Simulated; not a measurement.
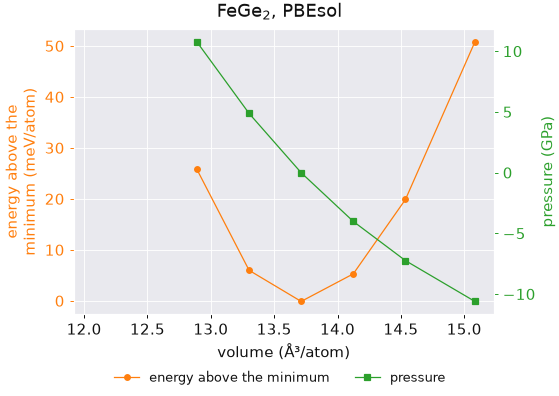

The plot gives the computed energy above the minimum and pressure against volume for FeGe₂, space group I4/mcm (No. 140).

Starting cell:
```xyz
6
Lattice="-2.9035 2.9035 2.4399 2.9035 -2.9035 2.4399 2.9035 2.9035 -2.4399" Properties=species:S:1:pos:R:3 pbc="T T T"
Fe    0.0000    0.0000    3.6599
Fe    0.0000    0.0000    1.2200
Ge    3.8135    0.9099    0.0000
Ge    0.9099    1.9936    0.0000
Ge    1.9936    0.9099    2.4399
Ge   -0.9099    1.9936    2.4399
```

Computed with an electronic-structure code: third-order Birch-Murnaghan fit to density functional energies at scaled volumes of the given relaxed cell, shape and atoms relaxed at each volume (as far as symmetry leaves them free); energies count from the fitted minimum; plane waves with PAW datasets, Γ-centred k mesh. Level: PBEsol, collinear spin. The state reached is ferromagnetic.

```csv
setting,value
wave cutoff,420 eV
k mesh,10×10×10
occupations,Gaussian
smearing width,0.1 eV
```

The points at volume 12.067 Å³/atom and 12.479 Å³/atom are left out of the plot. What values does the calculation give there?

```json
{"volume (Å³/atom)": "12.067", "energy above the minimum (meV/atom)": "118.5", "pressure (GPa)": "26.32"}
{"volume (Å³/atom)": "12.479", "energy above the minimum (meV/atom)": "62.2", "pressure (GPa)": "17.85"}
```

Wall-clock times with 6 atoms in the input, where recorded: PBEsol fixed-volume relaxation (7 runs), 88 s to 2.1 min each on 2 threads; PBEsol cell relaxation, 7.1 min on one thread. They ran on Intel Xeon Platinum 8259CL (Skylake/Cascade Lake). This isn't a like-for-like benchmark. The hosts were shared with other jobs. The program was a development build.
